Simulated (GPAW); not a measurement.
Consider ZrSnTe.

```yaml
crystal:
  lattice:
    - [4.09708, 0.00000, 0.00000]
    - [0.00000, 4.09708, 0.00000]
    - [0.00000, 0.00000, 8.78584]
  atoms:
    - { symbol: Te, position: [0.00000, 0.50000, 0.38059] }
    - { symbol: Te, position: [0.50000, 0.00000, 0.61941] }
    - { symbol: Sn, position: [0.50000, 0.50000, 0.00000] }
    - { symbol: Sn, position: [0.00000, 0.00000, 0.00000] }
    - { symbol: Zr, position: [0.00000, 0.50000, 0.73643] }
    - { symbol: Zr, position: [0.50000, 0.00000, 0.26357] }
```

Space group P4/nmm; a structure from a database of computed crystals, not necessarily the ambient phase; computed pressure about −4 GPa in this cell.

The calculation used GPAW, Kohn-Sham DFT of a periodic cell, PBEsol, PAW data sets made by gpaw-setup for the functional.

**What can the converged valence pseudo-density and electron localisation function tell about the bonding?**

Zr–Te (3.13 Å): ρ is about 0.24 e/Å³ halfway; the ELF peaks at about 0.80 in the valence shell of Te, 1.3 Å from its nucleus, and is about 0.60 at the midpoint.

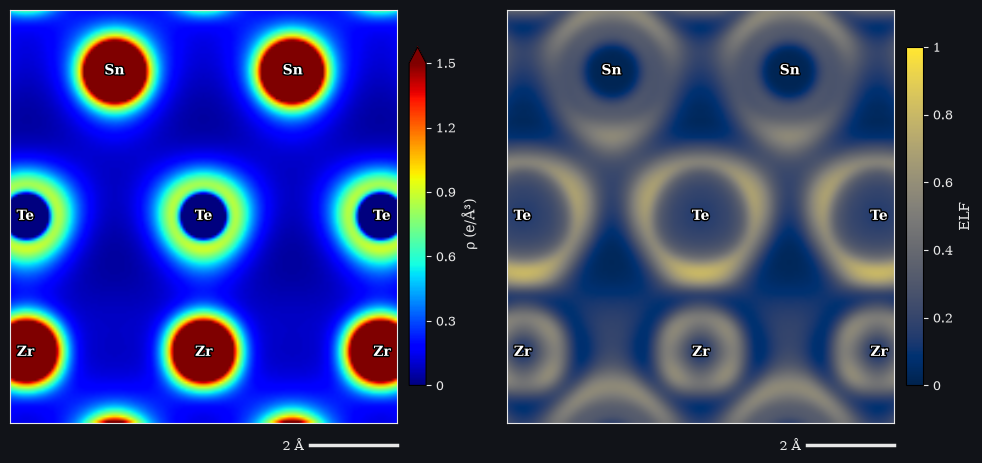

Computed valence pseudo-density and electron localisation function on the (100) plane of the conventional cell, in this order. 

Run time: the PBEsol single point behind this (6 atoms in its input) took 2 min of wall time on one thread of Arm Neoverse V1. The host was shared with other jobs, which can slow a run.
